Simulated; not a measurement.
**Run report: Al2Ru, geometry relaxation**

Al2Ru (Fddd, 6 atoms in the cell), computed with DFT r2SCAN, scalar-relativistic, plane waves, PAW, no spin polarisation.

The structure derives from a Materials Project entry. Figures and captions count atoms from 1; the log counts them from 0 in places.

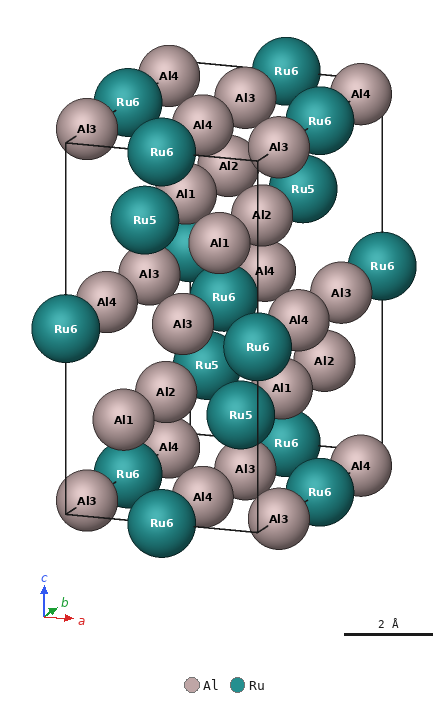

*The input geometry (spheres-only view of the cell 4 times as large as that of the calculation, set on its symmetry axes, seen slightly off an axis; atoms are numbered from 1 in the order of the input).*

**Key numbers**

| quantity | value |
| --- | --- |
| outcome | converged |
| space group (tolerance 0.01 Å) | Fddd (70) |
| electrons treated | 44 |
| free energy | −13947.6683 eV |
| Fermi energy | 14.194 eV |
| gap on the k-point mesh | 0.18 eV |
| pressure | −0.01 GPa |
| final volume | 82.46 Å³ |
| largest force (length of the vector) at the end | 0.002 eV/Å |
| final cell | a = 5.933 Å, b = 4.982 Å, c = 4.632 Å, α = 76.11°, β = 54.61°, γ = 49.28° |
| hardware | 4 threads of Arm Neoverse V2, 24 GiB of memory available, shared host |
| wall time | 37 s (CPU time 2.5 min) |
| peak memory | 0.97 GiB |

**Input**
```yaml
crystal:
  lattice:
    - [0.0, 3.9898374997, 4.3915250777]
    - [2.3524746913, 0.0, 4.3915250777]
    - [2.3524746913, 3.9898374997, 0.0]
  atoms:
    - { symbol: Al, position: [0.07906103, 0.42093897, 0.07906103] }
    - { symbol: Al, position: [0.42093897, 0.07906103, 0.42093897] }
    - { symbol: Al, position: [0.17093897, 0.82906103, 0.17093897] }
    - { symbol: Al, position: [0.82906103, 0.17093897, 0.82906103] }
    - { symbol: Ru, position: [0.75, 0.75, 0.75] }
    - { symbol: Ru, position: [0.5, 0.5, 0.5] }
basis:
  ecutwfc: 500
kpoints:
  mp_grid: { grid: [10, 10, 10] }
hamiltonian:
  xc: r2scan
scf:
  occupations: { method: gaussian, width: 0.01 }
output:
  forces: true
  stress: true
  eigenvalues: true
  write_density: true
  write_potential: true
  elf: true
  volumetric_format: npy
relax:
  adjacent_minimum: "off"
  f_tol: 0.005
  max_steps: 80
  cell: { stress_tol: 0.05 }
```

Launched with:
```bash
dft run input.yaml --threads 4 --pin off --max-ram 10240MiB --backend cpu --events-out ev --progress --plain --runs-dir out
```

**What the program printed**
```
Engine: dft, aarch64-unknown-linux-gnu
Pseudopotentials: kind: paw
Pseudopotential: Al, paw, valence charge 3, recommended cutoff 500 eV (meta_gga), Al.paw
Pseudopotential: Ru, paw, valence charge 16, recommended cutoff 500 eV (meta_gga), Ru.paw
Functional definition: r2SCAN
  parameter k0 = 0.174
  parameter k1 = 0.065
  parameter a1 = 4.9479
  exchange = r2scan_x(k0 = k0, k1 = k1, a1 = a1)
  correlation = r2scan_c
Crystal: 6 atoms, lattice volume = 82.438 Å³
Basis set: ecut = 500 eV, 2075 PW (Γ), exchange–correlation on 180×160×144 points (64 copies of the dense FFT grid, shifted against one another)
Bands: 28, of which v1, the nominal top of the filled ones, is band 22 counted from 1 (21 counted from 0)
Symmetry: 8 space group operations
Space group: Fddd (ITA 70), of the structure as read, at distance tolerance 4.4e-5 Å
k-points: 171 of 1000
Non-local potential: Al, projectors of the file, l = 0: 2, l = 1: 2, l = 2: 1
Non-local potential: Ru, projectors of the file, l = 0: 3, l = 1: 2, l = 2: 2, l = 3: 1
PAW form: soft (Blöchl's): semilocal exchange-correlation on the pseudo side does not see the compensation charge
PAW frozen core: Al, regenerated for the run's functional (the file was generated under x = pbe(κ = 0.804, μ = 0.2195149727645171), c = pbe(β = 0.06672455060314922))
PAW frozen core: Ru, regenerated for the run's functional (the file was generated under x = pbe(κ = 0.804, μ = 0.2195149727645171), c = pbe(β = 0.06672455060314922))
PAW one-centre angular grid: Al, 302 points (default); XC on 160 Gauss nodes
PAW one-centre angular grid: Ru, 590 points (default); XC on 160 Gauss nodes
Initial density: superposition of atomic densities (neutral atoms: chi_scale 0, normalization atom), corrected by the library's trained network
Initial wavefunctions: pseudopotential atomic-orbital guess
Functional: x = r2scan, c = r2scan; τ floored in thin density (d = 2e-4 eV/Å³)
SCF iter   1: F=—  HF=-13947.618389 eV  |F-HF|=—  |Δ(HF+E_count)|=         —  Δρ=6.37e-3  dr2=2.72e-2  dr2_τ=5.20e-2  ethr=1.77e-3  ⟨swp⟩=7.3  Hψ=23391  notcnv=0
preconditioner: auto → none  [insulator: Δε(μ)=0.148 eV  Ē_g=6.944 eV  σ=0.010 eV  W_gap=1.00  n_scr=16 (ndim 8)  ℏωp=21.6 eV  f_vac=0.000  D(μ)=0.00/eV (n_scr^D=0)  ε∞_Penn≈10.7]
SCF iter   2: F=—  HF=-13947.670301 eV  |F-HF|=—  |Δ(HF+E_count)|=   5.19e-2  Δρ=4.59e-3  dr2=1.66e-2  dr2_τ=1.24e-3  ethr=6.18e-5  ⟨swp⟩=2.1  Hψ=9339  notcnv=0  defer=248
SCF iter   3: F=—  HF=-13947.674262 eV  |F-HF|=—  |Δ(HF+E_count)|=   3.96e-3  Δρ=5.05e-3  dr2=3.69e-2  dr2_τ=3.02e-3  ethr=3.78e-5  ⟨swp⟩=2.1  Hψ=8702  notcnv=0  defer=248
SCF iter   4: F=—  HF=-13947.668242 eV  |F-HF|=—  |Δ(HF+E_count)|=   6.02e-3  Δρ=5.27e-4  dr2=1.63e-4  dr2_τ=8.63e-6  ethr=3.78e-5  ⟨swp⟩=2.0  Hψ=7353  notcnv=0  defer=248
SCF iter   5: F=—  HF=-13947.668249 eV  |F-HF|=—  |Δ(HF+E_count)|=   7.10e-6  Δρ=2.17e-4  dr2=1.86e-5  dr2_τ=1.58e-6  ethr=3.71e-7  ⟨swp⟩=2.6  Hψ=8132  notcnv=0  defer=248
SCF iter   6: F=—  HF=-13947.668263 eV  |F-HF|=—  |Δ(HF+E_count)|=   1.35e-5  Δρ=3.17e-5  dr2=3.49e-7  dr2_τ=2.40e-8  ethr=4.23e-8  ⟨swp⟩=2.0  Hψ=6895  notcnv=0  defer=248
SCF iter   7: F=-13947.668263 eV  HF=-13947.668263 eV  |F-HF|=5.26e-9  |Δ(HF+E_count)|=   3.74e-7  Δρ=4.06e-6  dr2=4.90e-9  dr2_τ=9.74e-10  ethr=2.27e-10  ⟨swp⟩=12.5  Hψ=32870  notcnv=0
SCF 1 converged in 7 iterations: F = -13947.668263 eV  dr2 = 4.90e-9
  greatest PAW one-centre occupation: 0.997 electrons in one spin orbital (limit 2), on the Ru atom at site 5 (counted from 0), in its partial waves of l = 1
relax step   1: F+E_penalty+E_count = -13947.66826329 eV  Δ(F+E_penalty+E_count) = +0.000e0 eV  max|allowed force component| = 1.772e-3 eV/Å  Δτ_max = 0.0000 Å  P = +0.042 GPa  Ω = 82.438 Å³  (7 SCF iters, dr2 threshold 1.00e-7 eV, accepted)
Crystal: 6 atoms, lattice volume = 82.461 Å³
Initial density: handed on by an earlier stage of this run
Initial wavefunctions: those handed on with the density
iter 1 solved again at ethr=1.07e-8 eV; its pass at ethr=3.10e-3 eV (dr2=4.69e-6 eV) is discarded
SCF iter   1: F=—  HF=-13947.668257 eV  |F-HF|=—  |Δ(HF+E_count)|=         —  Δρ=5.97e-5  dr2=4.61e-6  dr2_τ=9.55e-6  ethr=1.07e-8  ⟨swp⟩=2.0  Hψ=24582  notcnv=0
preconditioner: auto → none  [insulator: Δε(μ)=0.175 eV  Ē_g=6.931 eV  σ=0.010 eV  W_gap=1.00  n_scr=16 (ndim 8)  ℏωp=21.6 eV  f_vac=0.000  D(μ)=0.00/eV (n_scr^D=0)  ε∞_Penn≈10.7]
SCF iter   2: F=—  HF=-13947.668267 eV  |F-HF|=—  |Δ(HF+E_count)|=   9.64e-6  Δρ=8.72e-5  dr2=1.02e-5  dr2_τ=9.39e-7  ethr=1.05e-8  ⟨swp⟩=2.0  Hψ=8332  notcnv=0
SCF iter   3: F=—  HF=-13947.668265 eV  |F-HF|=—  |Δ(HF+E_count)|=   1.68e-6  Δρ=1.32e-5  dr2=1.25e-7  dr2_τ=7.64e-9  ethr=1.05e-8  ⟨swp⟩=2.1  Hψ=6763  notcnv=0
SCF iter   4: F=-13947.668265 eV  HF=-13947.668265 eV  |F-HF|=3.46e-11  |Δ(HF+E_count)|=   4.63e-9  Δρ=4.18e-6  dr2=9.17e-9  dr2_τ=2.76e-9  ethr=6.03e-11  ⟨swp⟩=7.0  Hψ=26616  notcnv=0
SCF 2 converged in 4 iterations: F = -13947.668265 eV  dr2 = 9.17e-9
relax step   2: F+E_penalty+E_count = -13947.66826488 eV  Δ(F+E_penalty+E_count) = -1.584e-6 eV  max|allowed force component| = 2.433e-3 eV/Å  Δτ_max = 0.0001 Å  P = -0.012 GPa  Ω = 82.461 Å³  energy of the carried Pulay correction = -6.388e-6 eV  (4 SCF iters, dr2 threshold 2.66e-8 eV, accepted)
Initial wavefunctions: pseudopotential atomic-orbital guess (no wavefunctions were taken with the density)
iter 1 solved again at ethr=1.29e-7 eV; its pass at ethr=3.10e-3 eV (dr2=5.66e-5 eV) is discarded
SCF iter   1: F=—  HF=-13947.668270 eV  |F-HF|=—  |Δ(HF+E_count)|=         —  Δρ=4.18e-6  dr2=9.19e-9  dr2_τ=1.71e-9  ethr=1.29e-7  ⟨swp⟩=3.0  Hψ=36173  notcnv=0
eigensolver tolerance schedule: the retry pair's looser diagonalisation over-reported the residual by 6160.87 of it (diagonalisation noise at 0.34 of the residual, at the tolerance the schedule requests for it); recorded, not acted on — ethr = c·dr2/N_el stays at c = 1.0e-1
preconditioner: auto → none  [insulator: Δε(μ)=0.176 eV  Ē_g=6.931 eV  σ=0.010 eV  W_gap=1.00  n_scr=16 (ndim 8)  ℏωp=21.6 eV  f_vac=0.000  D(μ)=0.00/eV (n_scr^D=0)  ε∞_Penn≈10.7]
SCF iter   2: F=—  HF=-13947.668270 eV  |F-HF|=—  |Δ(HF+E_count)|=   1.55e-7  Δρ=2.88e-6  dr2=7.70e-9  dr2_τ=4.81e-10  ethr=2.09e-11  ⟨swp⟩=2.6  Hψ=9027  notcnv=0
SCF iter   3: F=—  HF=-13947.668270 eV  |F-HF|=—  |Δ(HF+E_count)|=   1.44e-9  Δρ=3.12e-6  dr2=1.25e-8  dr2_τ=1.10e-9  ethr=1.75e-11  ⟨swp⟩=2.2  Hψ=7423  notcnv=0
SCF iter   4: F=-13947.668270 eV  HF=-13947.668270 eV  |F-HF|=0.00e0  |Δ(HF+E_count)|=   1.78e-9  Δρ=1.38e-7  dr2=7.75e-12  dr2_τ=3.82e-12  ethr=1.00e-12  ⟨swp⟩=5.3  Hψ=25267  notcnv=0
SCF 3 converged in 4 iterations: F = -13947.668270 eV  dr2 = 7.75e-12
relax step   3: F+E_penalty+E_count = -13947.66827016 eV  Δ(F+E_penalty+E_count) = -5.286e-6 eV  max|allowed force component| = 2.448e-3 eV/Å  Δτ_max = 0.0000 Å  P = -0.012 GPa  Ω = 82.461 Å³  stress off target by 3.11e-2 GPa  SCF on the basis re-selected at this cell (its energy is not comparable with the rows above)  (4 SCF iters)
```

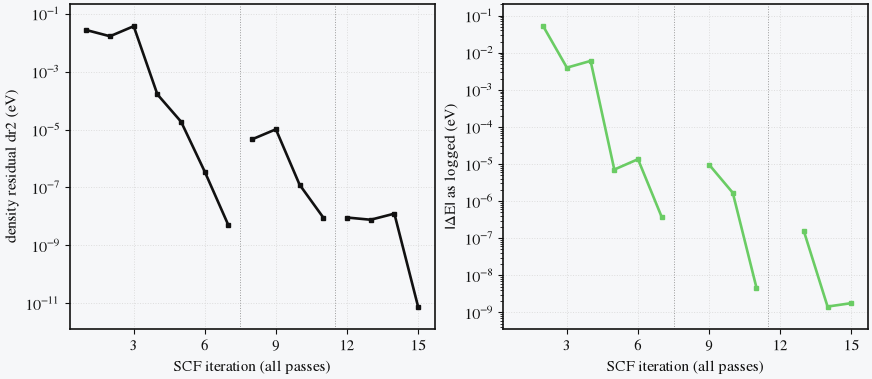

*Convergence of the self-consistent field: density residual dr2 and size of the energy change against the SCF iteration. The dotted lines part the SCF passes of the relaxation: geometry steps, rejected trials and re-solves on a re-selected basis.*

The passes take 7, 4 and 4 iterations.

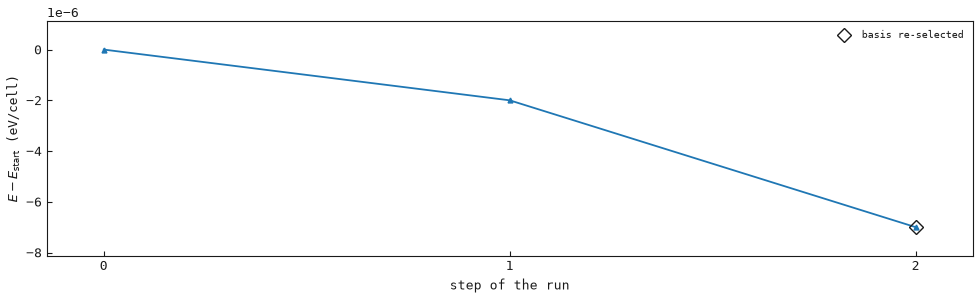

*Progress of the relaxation, step by step (the first geometry is step 0 here and step 1 in the log).*

Over 1 geometry step the energy falls by next to nothing (0.0 meV per cell of the calculation). Largest force component: 0.0018 eV/Å at the start, 0.0024 eV/Å at the end. The pressure goes from 0.04 to −0.01 GPa. No atom moves by more than 0.005 Å relative to the cell. A last SCF at the same geometry on a re-selected plane-wave basis shifts the energy by next to nothing (0.0 meV per cell of the calculation).

```
basis re-selected at this cell: Δ(F+E_penalty+E_count) = -5.286e-6 eV, ΔP = +0.000 GPa vs the last step (what re-selecting the basis moved, of the pressure what is left beyond the Pulay correction that the steps carried, after the strain that the cell walked since its last selection, with what the two solves' SCF thresholds leave and, on support functions, any second-order correction that the steps lacked; it is no measure of the basis error at this ecutwfc). This SCF's stress stands 3.11e-2 GPa from its target on what of the cell is left free (relax.cell.stress_tol is 5.00e-2 GPa) and its largest allowed force component is 2.45e-3 eV/Å (relax.f_tol is 5.00e-3 eV/Å): within both
SCF converged after 4 iterations
Free energy (F): -13947.668270 eV
Harris-Foulkes:  -13947.668270 eV  (|F-HF|=0.00e0)
Internal energy: -13947.668270 eV  (E = F + TS)
E sigma→0 (E₀):  -13947.668270 eV
Fermi energy:    14.194283 eV
--- Per-component energies (eV) ---
  E_band       = -321.150699
  E_kinetic    = 1133.850424
  E_local      = -4203.051593  (includes V_loc(G=0)·N_el)
  E_nonlocal   = 725.806716
  E_hartree    = 1559.515883
  E_xc         = -521.091473
  E_vxc        = -667.459926  (∫ρ·V_xc dr)
  E_paw        = -8852.369851  (= ΣΔE_a)
  E_vpaw       = -472.967719  (= ΣTr[D̂ρ^β])
  E_aug_tail   = 0.000178  (compensation charges beyond the density's cutoff)
  E_vtau       = 43.639464  (kinetic-family band-sum trace: ∫τ·v_τ [+ j·A + Jᵃ·Aᵃ] dr)
  E_ewald      = -3789.466212
  E_core_change = -0.862343  (= ΣΔE_core)
  E_smearing   = -0.000000  (= −TS)
  E_closure    = 0.000000  (closes the sum)
  Σ components = -13947.668270   (vs F -13947.668270, Δ=0.00e0)
--- Forces (eV/Å), atoms counted from 1 ---
  atom   1  Al     0.00000000    -0.00244793     0.00000000
  atom   2  Al     0.00000000     0.00244793     0.00000000
  atom   3  Al     0.00000000     0.00244793     0.00000000
  atom   4  Al     0.00000000    -0.00244793     0.00000000
  atom   5  Ru     0.00000000     0.00000000     0.00000000
  atom   6  Ru     0.00000000     0.00000000     0.00000000
  max |Σ_I F_I| component: 0.00e0 eV/Å
--- Stress (GPa, compression-positive) ---
       -0.031081       0.000000       0.000000
        0.000000      -0.001228       0.000000
        0.000000       0.000000      -0.002292
  P = ⅓ Tr σ = -0.0115 GPa (-0.115 kbar)
--- Band table (eV; the first three rows and the last of 171) ---
  k-point 0: bands = ["-60.6292", "-60.6149", "-29.9945", "-29.9112", "-29.9009", "-29.8473", "-29.8379", "-29.8353", "2.4653", "7.5890", "9.1719", "9.1816", "9.7259", "10.3593", "10.5013", "10.6028", "10.6764", "10.9829", "12.0001", "12.7587", "12.8847", "14.1067", "15.9578", "16.4735", "16.6251", "16.8297", "17.0217", "17.7602"]
  k-point 1: bands = ["-60.6289", "-60.6152", "-29.9934", "-29.9153", "-29.8981", "-29.8485", "-29.8372", "-29.8352", "2.5904", "7.5903", "8.7598", "9.2686", "9.4723", "10.4912", "10.5925", "10.7246", "10.8581", "11.0586", "11.9105", "12.6962", "12.8575", "13.5771", "15.8132", "16.0400", "16.5420", "16.7788", "17.0215", "18.0839"]
  k-point 2: bands = ["-60.6281", "-60.6159", "-29.9904", "-29.9226", "-29.8944", "-29.8507", "-29.8371", "-29.8341", "2.9603", "7.5402", "8.1532", "9.0146", "9.4775", "10.3879", "10.5151", "10.8767", "11.0769", "11.5811", "11.8299", "12.4423", "12.6740", "12.8980", "15.1120", "15.8704", "16.4474", "16.5605", "17.5579", "18.3680"]
  k-point 170: bands = ["-60.6220", "-60.6220", "-29.9494", "-29.9494", "-29.8903", "-29.8903", "-29.8258", "-29.8258", "4.5024", "4.5024", "8.6352", "8.6352", "10.1377", "10.1377", "10.4940", "10.4940", "11.7084", "11.7084", "12.4493", "12.4493", "12.7317", "12.7317", "16.4647", "16.4647", "16.7877", "16.7877", "17.9430", "17.9430"]
--- Relaxed structure (2 steps of the walk, 2 accepted, 1 SCFs on fresh bases) ---
  F+E_penalty+E_count = -13947.66827016 eV   max|allowed force component| = 2.448e-3 eV/Å   (the final SCF, on the basis selected at the relaxed cell)
  cell:  # Å, volume = 82.4606 Å³
    - [0.0, 3.989506995516312, 4.391454658435245]
    - [2.3533615911101804, 0.0, 4.391454658435245]
    - [2.3533615911101804, 3.989506995516312, 0.0]
  atoms:
    - { symbol: Al, position: [0.07904595666822872, 0.4209540433317713, 0.07904595666822872] }
    - { symbol: Al, position: [0.4209540433317714, 0.07904595666822861, 0.42095404333177133] }
    - { symbol: Al, position: [0.17095404333177122, 0.8290459566682288, 0.17095404333177122] }
    - { symbol: Al, position: [0.8290459566682288, 0.17095404333177122, 0.8290459566682289] }
    - { symbol: Ru, position: [0.75, 0.75, 0.7500000000000002] }
    - { symbol: Ru, position: [0.5, 0.5, 0.5] }
```

**Trajectory as extended XYZ (Å, eV, eV/Å), 3 frames, from step=1 to step=3**
```
6
Lattice="0.0000 3.9898 4.3915 2.3525 0.0000 4.3915 2.3525 3.9898 0.0000" Properties=species:S:1:pos:R:3:forces:R:3 step=1 energy=-13947.66826 pressure_GPa=0.04
Al    1.1762    0.6309    2.1958    0.0000  -0.0018   0.0000
Al    1.1762    3.3590    2.1958    0.0000   0.0018   0.0000
Al    2.3525    1.3640    4.3915    0.0000   0.0018   0.0000
Al    2.3525    6.6156    4.3915    0.0000  -0.0018   0.0000
Ru    3.5287    5.9848    6.5873    0.0000   0.0000   0.0000
Ru    2.3525    3.9898    4.3915    0.0000   0.0000   0.0000
6
Lattice="0.0000 3.9895 4.3915 2.3534 0.0000 4.3915 2.3534 3.9895 0.0000" Properties=species:S:1:pos:R:3:forces:R:3 step=2 energy=-13947.66827 pressure_GPa=-0.01
Al    1.1767    0.6307    2.1957    0.0000  -0.0024   0.0000
Al    1.1767    3.3588    2.1957    0.0000   0.0024   0.0000
Al    2.3534    1.3640    4.3915    0.0000   0.0024   0.0000
Al    2.3534    6.6150    4.3915    0.0000  -0.0024   0.0000
Ru    3.5300    5.9843    6.5872    0.0000   0.0000   0.0000
Ru    2.3534    3.9895    4.3915    0.0000   0.0000   0.0000
6
Lattice="0.0000 3.9895 4.3915 2.3534 0.0000 4.3915 2.3534 3.9895 0.0000" Properties=species:S:1:pos:R:3:forces:R:3 step=3 energy=-13947.66827 pressure_GPa=-0.01
Al    1.1767    0.6307    2.1957    0.0000  -0.0024   0.0000
Al    1.1767    3.3588    2.1957    0.0000   0.0024   0.0000
Al    2.3534    1.3640    4.3915    0.0000   0.0024   0.0000
Al    2.3534    6.6150    4.3915    0.0000  -0.0024   0.0000
Ru    3.5300    5.9843    6.5872    0.0000   0.0000   0.0000
Ru    2.3534    3.9895    4.3915    0.0000   0.0000   0.0000
```

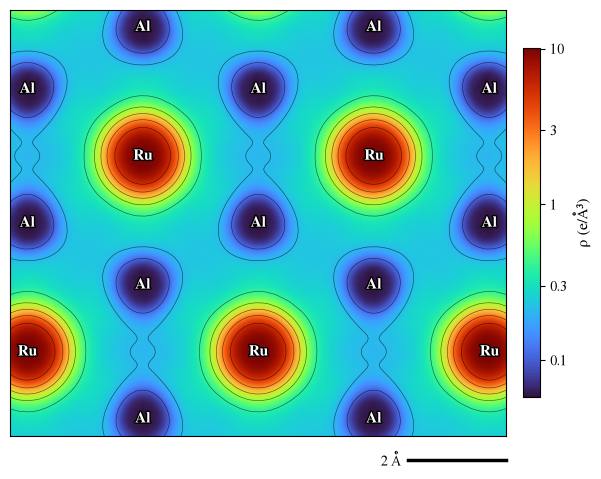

*Valence pseudo-density on the (001) plane of the conventional cell.*

The section cuts through Al and Ru sites. Al–Ru (2.63 Å): the density is about 0.35 e/Å³ at the midpoint. Al–Al (2.67 Å): ρ is about 0.23 e/Å³ halfway. Al–Ru (2.72 Å): ρ at the midpoint is about 0.32 e/Å³. Al–Al (2.73 Å): ρ at the midpoint is about 0.2 e/Å³. Away from the nuclei the density in this plane falls to 0.2 e/Å³ at its lowest. The fields are those of the smooth PAW valence density.

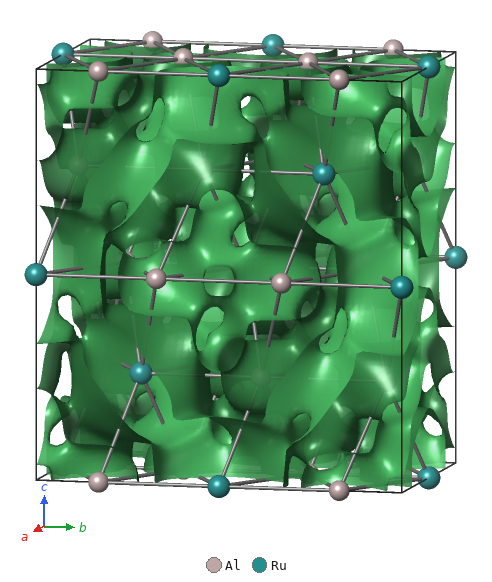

*Isosurface of the electron localisation function at 0.45 (green), seen slightly off an axis. Core shells and regions of very low density are left out. Sticks mark near contacts. The outline is the cell set on symmetry axes.*

The ELF exceeds this value in one network that runs through the whole crystal, counted in one cell of 24 atoms. Profiles from the grid: Al–Ru (2.57 Å): the ELF is about 0.40 at the midpoint. Al–Al (2.60 Å): the ELF peaks at about 0.65 between the atoms.
